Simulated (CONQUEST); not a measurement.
# NbTe2 (P-3m1) in CONQUEST: band structure with PBE+D2

Aim: the band structure of NbTe2 with PBE+D2.

All numbers are computed with CONQUEST 1.3; they aren't measurements. Logs are shortened: lines on timing, memory, paths and dates and some standing lists are left out, and cuts for length are marked.

## 1. Starting point

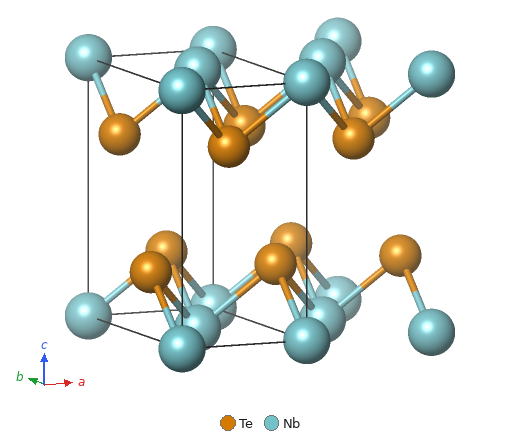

The structure, seen slightly off an axis (tellurium orange, niobium teal).

Measurements of this composition are mostly on another form, of space group No. 12.

## 2. Band structure, PBE+D2, collinear spin, antiferromagnetic start

Conquest_input reads:

```
IO.Title NbTe2
IO.Coordinates coords.dat
IO.FractionalAtomicCoords T
IO.Iprint 2
IO.Iprint_init 1
General.NumberOfSpecies 3
General.PseudopotentialType hamann
General.DFT_D2 T
AtomMove.TypeOfRun static
AtomMove.FullStress T
Grid.GridCutoff 120
DM.SolutionMethod diagon
Diag.MPMesh F
Diag.kT 0.00183747
minE.SCTolerance 1e-6
SC.MaxIters 100
Spin.SpinPolarised T
Spin.FixSpin F
SC.LinearMixingFactor 0.3
SC.MaxPulay 8
minE.SelfConsistent F
General.LoadRho T
Diag.KspaceLines T
Diag.NumKptLines 12
Diag.NumKpts 10
IO.writeDOS T
%block ChemicalSpeciesLabel
1 127.600 Te_1
2 127.600 Te_2
3 92.910 Nb
%endblock
%block Te_1
Atom.SpinNeUp 8.2500
Atom.SpinNeDn 7.7500
%endblock
%block Te_2
Atom.SpinNeUp 7.7500
Atom.SpinNeDn 8.2500
%endblock
%block Nb
Atom.SpinNeUp 6.5000
Atom.SpinNeDn 6.5000
%endblock
%block Diag.KpointLines
0.000000 0.000000 0.000000
0.500000 0.000000 0.000000
0.500000 0.000000 0.000000
0.500000 0.500000 0.000000
0.500000 0.500000 0.000000
0.000000 0.500000 0.000000
0.000000 0.500000 0.000000
0.000000 0.000000 0.000000
0.000000 0.000000 0.000000
0.000000 0.000000 0.500000
0.000000 0.000000 0.500000
0.500000 0.000000 0.500000
0.500000 0.000000 0.500000
0.500000 0.500000 0.500000
0.500000 0.500000 0.500000
0.000000 0.500000 0.500000
0.000000 0.500000 0.500000
0.000000 0.000000 0.500000
0.000000 0.500000 0.000000
0.000000 0.500000 0.500000
0.500000 0.000000 0.500000
0.500000 0.000000 0.000000
0.500000 0.500000 0.000000
0.500000 0.500000 0.500000
%endblock
```

coords.dat reads:

```
    7.0306581658     0.0000000000     0.0000000000
    0.0000000000    12.1774571547     0.0000000000
    0.0000000000     0.0000000000    13.5082658904
6
  0.0000000000   0.6666666670   0.7456322300 1 T T T
  0.5000000000   0.1666666670   0.7456322300 2 T T T
  0.0000000000   0.3333333330   0.2543677700 1 T T T
  0.5000000000   0.8333333330   0.2543677700 2 T T T
  0.0000000000   0.0000000000   0.0000000000 3 T T T
  0.5000000000   0.5000000000   0.0000000000 3 T T T
```

Conquest_input (of the self-consistent run) reads:

```
IO.Title NbTe2
IO.Coordinates coords.dat
IO.FractionalAtomicCoords T
IO.Iprint 2
IO.Iprint_init 1
General.NumberOfSpecies 3
General.PseudopotentialType hamann
General.DFT_D2 T
AtomMove.TypeOfRun static
AtomMove.FullStress T
Grid.GridCutoff 120
DM.SolutionMethod diagon
Diag.MPMesh T
Diag.GammaCentred T
Diag.MPMeshX 6
Diag.MPMeshY 4
Diag.MPMeshZ 3
Diag.kT 0.00183747
minE.SCTolerance 1e-6
SC.MaxIters 100
IO.AtomChargeOutput T
Spin.SpinPolarised T
Spin.FixSpin F
SC.LinearMixingFactor 0.3
SC.MaxPulay 8
IO.DumpChargeDensity T
IO.DumpTotPot T
%block ChemicalSpeciesLabel
1 127.600 Te_1
2 127.600 Te_2
3 92.910 Nb
%endblock
%block Te_1
Atom.SpinNeUp 8.2500
Atom.SpinNeDn 7.7500
%endblock
%block Te_2
Atom.SpinNeUp 7.7500
Atom.SpinNeDn 8.2500
%endblock
%block Nb
Atom.SpinNeUp 6.5000
Atom.SpinNeDn 6.5000
%endblock
```

Potentials or basis: PseudoDojo NC PBE, DZ, grid cutoff 120 Ha.

Command:

```
$ Conquest   # self-consistent run
$ Conquest   # the run along the path, in the same folder
```

Standard output:

```text
Simulation cell dimensions:     7.0307 a0 x    12.1775 a0 x    13.5083 a0

      Atomic coordinates (a0)
         Atom         X         Y         Z  Species
            1    0.0000    8.1183   10.0722        1
            2    3.5153    2.0296   10.0722        2
            3    0.0000    4.0592    3.4361        1
            4    3.5153   10.1479    3.4361        2
            5    0.0000    0.0000    0.0000        3
            6    3.5153    6.0887    0.0000        3
    Using
        This calculation includes non-local pseudopotentials,
         with a maximum core radius of      8.30698119

    Job title: NbTe2
    Job to be run: static calculation

    Ground state search:
      Support functions represented with PAO basis
      1:1 PAO to SF mapping
      Spin-polarised electrons; population difference free
      Solving for the K matrix using diagonalisation
      Using Fermi-Dirac smearing

    Integration grid size:     36 x   64 x   72

    Integration grid spacing:  0.195 a0 x 0.190 a0 x 0.188 a0

    Number of species:  3
    --------------------------------------------------------
    |   #  mass (au)  Charge (e)  SF Rad (a0)  NSF  Label  |
    --------------------------------------------------------
    |   1    127.600      16.000        7.226   13  Te_1   |
    |   2    127.600      16.000        7.226   13  Te_2   |
    |   3     92.910      13.000        8.593   16  Nb     |
    --------------------------------------------------------

    The functional used will be GGA PBE96

           radial cut-off to be used is taken to be max PAO cut-off radius for this species:    6.952265

           greatest ang. mom. for making density from PAOs:  2

           radial cut-off to be used is taken to be max PAO cut-off radius for this species:    6.952265

           greatest ang. mom. for making density from PAOs:  2

           radial cut-off to be used is taken to be max PAO cut-off radius for this species:    8.306981

           greatest ang. mom. for making density from PAOs:  2
    Minimum blocs/proc is     2592. Maximum blocs/proc is     2592
    set_atom_dens: In set_atomic_density, electrons (spin=1):      45.000000000000
    set_atom_dens: In set_atomic_density, electrons (spin=2):      45.000000000000
 matrix_size & matrix_size_padH =           84          84

    Screened ion int: energy:    -404.101312553438 Ha

          Harris-Foulkes Energy            :      -544.025383344258557 Ha
          GroundState Energy (E-(1/2)TS)   :      -544.026067913119505 Ha
          Free Energy (E-TS)               :      -544.026752481980338 Ha
          DFT Total Energy                 :      -543.979223858163436 Ha
          Total number of electrons        :        90.000099492450218
          Number of electrons spin up      :        45.000049746155184
          Number of electrons spin down    :        45.000049746295034
          Spin polarisation (NeUP - NeDN)  :        -0.000000000139849
      | Number of electrons (u/d)=        45.000050       45.000050
      |* band energy as 2Tr[K.H] =       -97.274095364309744 Ha
      |  screened ion-ion energy =      -404.101312553438220 Ha
      |  Ha correction           =         2.094529382327626 Ha
      |  XC correction           =       -44.657647178211221 Ha
      | GS Energy as E-(1/2)TS   =      -544.026067913119505 Ha
      | Free Energy as E-TS      =      -544.026752481980338 Ha
      |* Harris-Foulkes energy   =      -544.025383344258557 Ha
      |* DFT total energy        =      -543.979223858163436 Ha
      |  estimated accuracy      =        -0.046159486095121 Ha
    get_E_and_F: Change in energy during last step of electronic optimisation:  0.00000E+00

    BIBLIOGRAPHY: Please consider citing the following references in the conquest.bib file

    CONQUEST:         Bowler2002pt, Miyazaki2004, Nakata2020
    Basis:            Bowler2019
    DM:               Bowler:2006xr
    Pseudopotentials: Hamann2013, Bowler2019
    XC functional:    Perdew1996
```

Run time: 13 s. Hardware: 1 thread of Intel Xeon 6975P-C (Granite Rapids), shared host; peak memory 0.77 GiB.

What came out:

| Quantity | Value |
| --- | --- |
| Band gap along the path | none (metal or under the smearing width) |
| Net moment | 0.00 μB per cell |

Levels at the corners of the path, in eV from the Fermi level:
Spin up:
```
point  band 42  band 43  band 44  band 45  band 46  band 47  band 48  band 49  band 50  band 51
    Γ    -0.76    -0.54    -0.41    -0.11    -0.10     1.05     1.05     1.19     1.70     3.36
    X    -2.82    -1.97    -1.97     0.58     0.58     1.14     1.15     1.53     1.53     2.25
    S    -2.33    -0.77    -0.77    -0.76    -0.76     1.19     1.19     1.70     1.70     3.36
    Y    -0.98    -0.91    -0.91    -0.55    -0.55     0.94     0.94     1.35     1.35     3.27
    Γ    -0.76    -0.54    -0.41    -0.11    -0.10     1.05     1.05     1.19     1.70     3.36
    Z    -1.14    -0.50    -0.11    -0.10     0.46     0.90     0.91     1.19     1.71     3.28
    U    -2.47    -2.12    -2.12     0.56     0.56     0.56     0.56     1.55     1.55     2.72
    R    -1.32    -1.13    -1.13    -0.50    -0.50     1.19     1.19     1.72     1.72     3.28
    T    -1.69    -0.87    -0.87    -0.35    -0.35     1.45     1.45     1.47     1.47     2.60
    Z    -1.14    -0.50    -0.11    -0.10     0.46     0.90     0.91     1.19     1.71     3.28
    Y    -0.98    -0.91    -0.91    -0.55    -0.55     0.94     0.94     1.35     1.35     3.27
    T    -1.69    -0.87    -0.87    -0.35    -0.35     1.45     1.45     1.47     1.47     2.60
    U    -2.47    -2.12    -2.12     0.56     0.56     0.56     0.56     1.55     1.55     2.72
    X    -2.82    -1.97    -1.97     0.58     0.58     1.14     1.15     1.53     1.53     2.25
    S    -2.33    -0.77    -0.77    -0.76    -0.76     1.19     1.19     1.70     1.70     3.36
    R    -1.32    -1.13    -1.13    -0.50    -0.50     1.19     1.19     1.72     1.72     3.28
```
Spin down:
| point | band 42 | band 43 | band 44 | band 45 | band 46 | band 47 | band 48 | band 49 | band 50 | band 51 |
| --- | --- | --- | --- | --- | --- | --- | --- | --- | --- | --- |
| Γ | -0.76 | -0.54 | -0.41 | -0.11 | -0.10 | 1.05 | 1.05 | 1.19 | 1.70 | 3.36 |
| X | -2.82 | -1.97 | -1.97 | 0.58 | 0.58 | 1.14 | 1.15 | 1.53 | 1.53 | 2.25 |
| S | -2.33 | -0.77 | -0.77 | -0.76 | -0.76 | 1.19 | 1.19 | 1.70 | 1.70 | 3.36 |
| Y | -0.98 | -0.91 | -0.91 | -0.55 | -0.55 | 0.94 | 0.94 | 1.35 | 1.35 | 3.27 |
| Γ | -0.76 | -0.54 | -0.41 | -0.11 | -0.10 | 1.05 | 1.05 | 1.19 | 1.70 | 3.36 |
| Z | -1.14 | -0.50 | -0.11 | -0.10 | 0.46 | 0.90 | 0.91 | 1.19 | 1.71 | 3.28 |
| U | -2.47 | -2.12 | -2.12 | 0.56 | 0.56 | 0.56 | 0.56 | 1.55 | 1.55 | 2.72 |
| R | -1.32 | -1.13 | -1.13 | -0.50 | -0.50 | 1.19 | 1.19 | 1.72 | 1.72 | 3.28 |
| T | -1.69 | -0.87 | -0.87 | -0.35 | -0.35 | 1.45 | 1.45 | 1.47 | 1.47 | 2.60 |
| Z | -1.14 | -0.50 | -0.11 | -0.10 | 0.46 | 0.90 | 0.91 | 1.19 | 1.71 | 3.28 |
| Y | -0.98 | -0.91 | -0.91 | -0.55 | -0.55 | 0.94 | 0.94 | 1.35 | 1.35 | 3.27 |
| T | -1.69 | -0.87 | -0.87 | -0.35 | -0.35 | 1.45 | 1.45 | 1.47 | 1.47 | 2.60 |
| U | -2.47 | -2.12 | -2.12 | 0.56 | 0.56 | 0.56 | 0.56 | 1.55 | 1.55 | 2.72 |
| X | -2.82 | -1.97 | -1.97 | 0.58 | 0.58 | 1.14 | 1.15 | 1.53 | 1.53 | 2.25 |
| S | -2.33 | -0.77 | -0.77 | -0.76 | -0.76 | 1.19 | 1.19 | 1.70 | 1.70 | 3.36 |
| R | -1.32 | -1.13 | -1.13 | -0.50 | -0.50 | 1.19 | 1.19 | 1.72 | 1.72 | 3.28 |

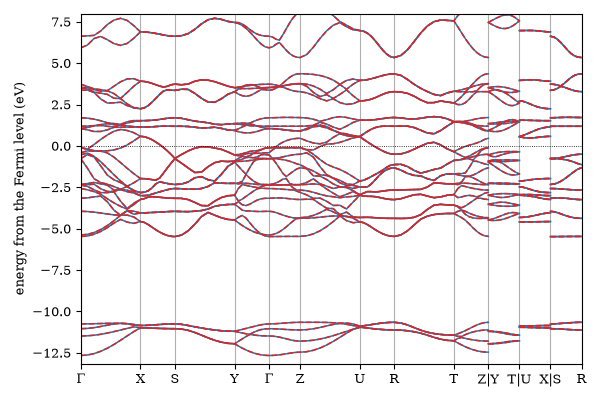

Bands along the path; spin up solid blue, spin down dashed red. Deeper bands lie below the picture.

Caveat: the atomic basis is small; the box holds several primitive cells, so bands are folded and the points are those of the box's own zone; spin-orbit coupling is left out, which moves the levels of the heavy elements; the basis of atomic orbitals isn't converged, which shifts pressures, moduli and gaps.
